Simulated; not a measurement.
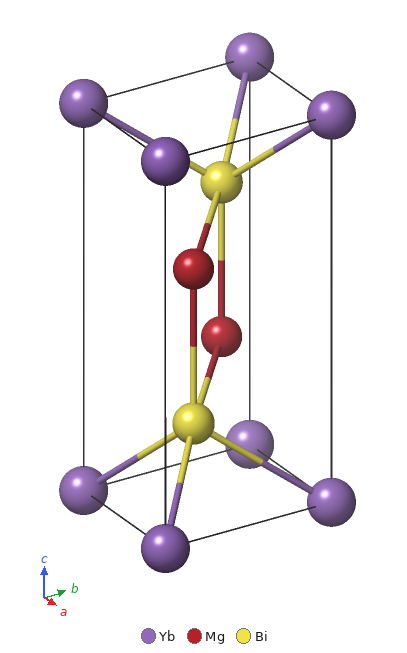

Shown here is a ball-and-stick view of the crystal, taken slightly off an axis. Lines trace the edges of the conventional unit cell.

Q: What composition does the cell have?

A: YbMg$_{2}$Bi$_{2}$. The cell holds 1 Yb, 2 Mg, 2 Bi, counting shared atoms by their share.

Q: What are the crystal system and the lattice centring?

A: Primitive hexagonal lattice; the crystal system is trigonal.

Q: What space-group symmetry does the structure have?

A: P-3m1 (No. 164), with Yb on 1a, Mg on 2d and Bi on 2d.

Q: Give the prototype.

A: CaAl₂Si₂ type.

Origin of the cell: a measured structure from the Crystallography Open Database. Atoms and cell were optimised with DFT PBEsol, scalar-relativistic, plane waves, PAW.

Timing: the PBEsol cell relaxation behind this (5 atoms in its input) took 6.3 s of wall time on 8 threads of AMD EPYC 9R45 (Zen 5), with a peak memory of 0.81 GiB. The host was shared, and the program was a development build.
